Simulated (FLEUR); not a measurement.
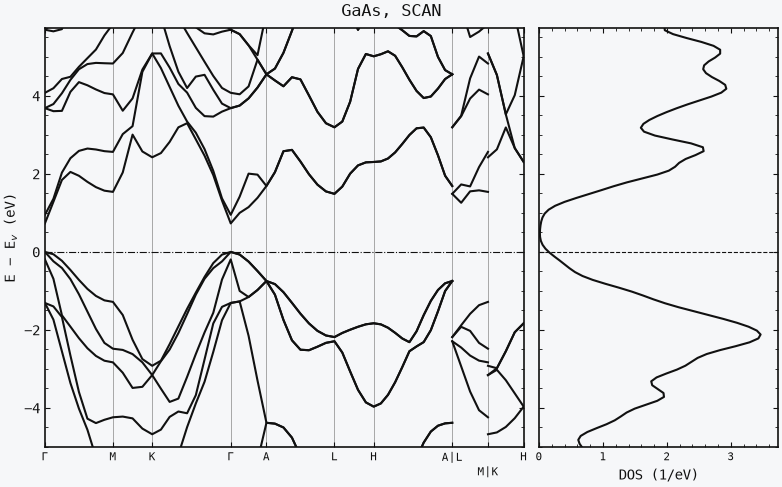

Describe the figure.

Band structure and density of states of wurtzite GaAs, space group P6_3mc, 4 atoms in the cell (a = 3.994 Å, c = 6.586 Å (hexagonal axes)). Level of theory: SCAN, all-electron, no spin polarisation, no spin-orbit coupling, 8×8×4 k mesh; code FLEUR MaX-R8.1 (later development tree). Energies are counted from the top of the valence band. The DOS curve is built from the levels of the k mesh with Gaussians 0.55 eV wide, which also blur the band edges; ripples of that width can come from the mesh.

The material is gapped. The gap along this path is 0.73 eV and direct: both edges lie at Γ. Two bands meet at the valence-band top at Γ: it is doubly degenerate (spin aside). The next level lies only 0.19 eV lower. The top valence band spans 3.0 eV and the lowest conduction band 2.6 eV. The direct gaps are 0.73 eV at Γ, 2.44 eV at A and 2.82 eV at M.

The meta-GGA is that of a development version, with a GGA for the radial functions and cores and without core tails. Spin-orbit coupling is left out, which matters for As. LDA, GGA and most meta-GGA functionals understate gaps. The usual form of GaAs is zincblende.

The SCAN band structure behind this (4 atoms in its input) took 17 min on one thread of Arm Neoverse V1. Launch command: `inpgen -f crystal.txt -profile fastHighL; fleur_MPI; fleur_MPI (bands)`. The host was shared with other jobs.
